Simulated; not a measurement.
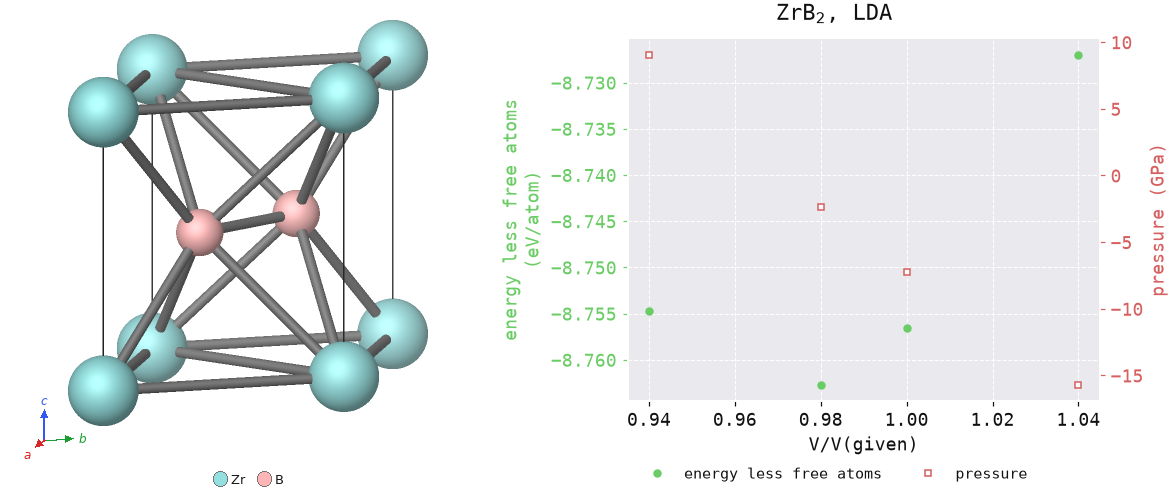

The figure shows the energy less free atoms and pressure against V/V(given) for ZrB₂, space group P6/mmm (No. 191). The conventional cell is drawn beside the plot.

Cell as given: a = 3.165 Å, b = 3.165 Å, c = 3.520 Å, α = 90.00°, β = 90.00°, γ = 120.00°; 3 atoms.

Computed with an electronic-structure code: periodic Kohn-Sham DFT of a crystal at fixed atoms, scaled to the stated factor times the given cell; pressure positive in compression, energy less spherical unpolarised free atoms. Level: LDA.

method all-electron LAPW; relativity scalar; k mesh 13×13×10; occupations Fermi–Dirac; smearing width 0.03 eV; basis error target 1 (meV/atom); nucleus Gaussian.

V(given) is 10.18 Å³/atom.

The point at V/V(given) 1.01 is left out of the plot. What does the calculation give there?

```tsv
V/V(given)	energy less free atoms (eV/atom)	pressure (GPa)
1.01	-8.7512	-9.5
```

Caveats: the atomic fractions, and in a volume scan the shape, are frozen while scaling, which makes layered, chain and framework solids too stiff.

Time and hardware: 5 timed runs behind this (inputs of 3 atoms) took 23 to 33 s of wall time each (median 23 s), on one thread of Arm Neoverse V1. The hosts were shared, so the times are rough. The program was a development build.
